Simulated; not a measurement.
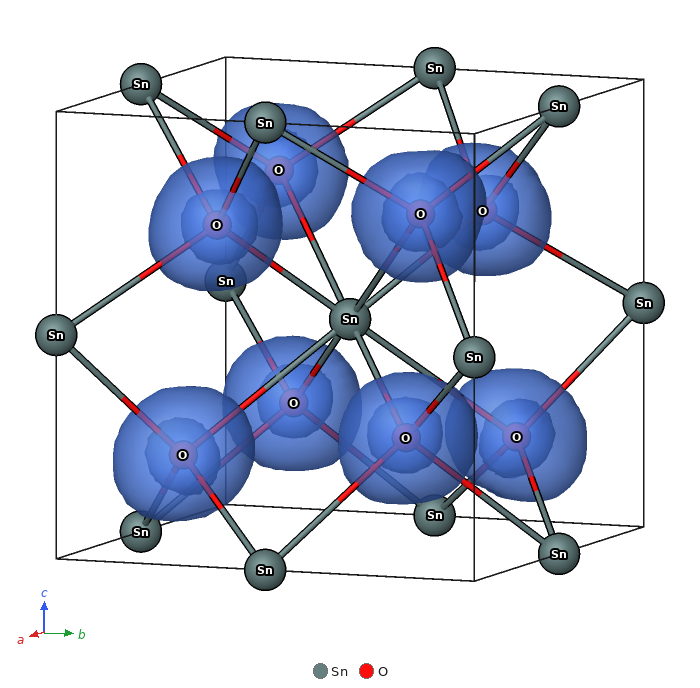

SnO2. Isosurface of the electron localisation function at 0.75 (blue), seen slightly off an axis. Only the valence region is drawn (cores and ρ < 0.01 e/Å³ removed). Sticks mark near contacts.

Space group P-43m; a cell that goes back to a database of computed crystals (as listed there, or changed since), not necessarily the ambient phase; PAW files of the earlier set (soft_1).

Level of theory: DFT LDA+D3(BJ), scalar-relativistic, plane waves, PAW.

Question: Describe the localisation domains.

Answer: The surface consists of eight regions wrapped around O (the valence shell of each), counted in one cell of 12 atoms. Regions shared between cells count once. Profiles from the grid: Sn–O (1.97 Å): the ELF peaks at about 0.80 in the valence shell of O, 0.6 Å from its nucleus, and is about 0.30 at the midpoint. Sn–O (2.10 Å): the ELF peaks at about 0.85 in the valence shell of O, 0.6 Å from its nucleus, and is about 0.25 at the midpoint; no localised pair shows between them.

Time and hardware: a run of the LDA+D3(BJ) cell relaxation behind this (12 atoms in its input) took 46 s on 4 threads of Arm Neoverse V1, with a peak memory of 0.65 GiB. The host was shared, and the program was a development build.
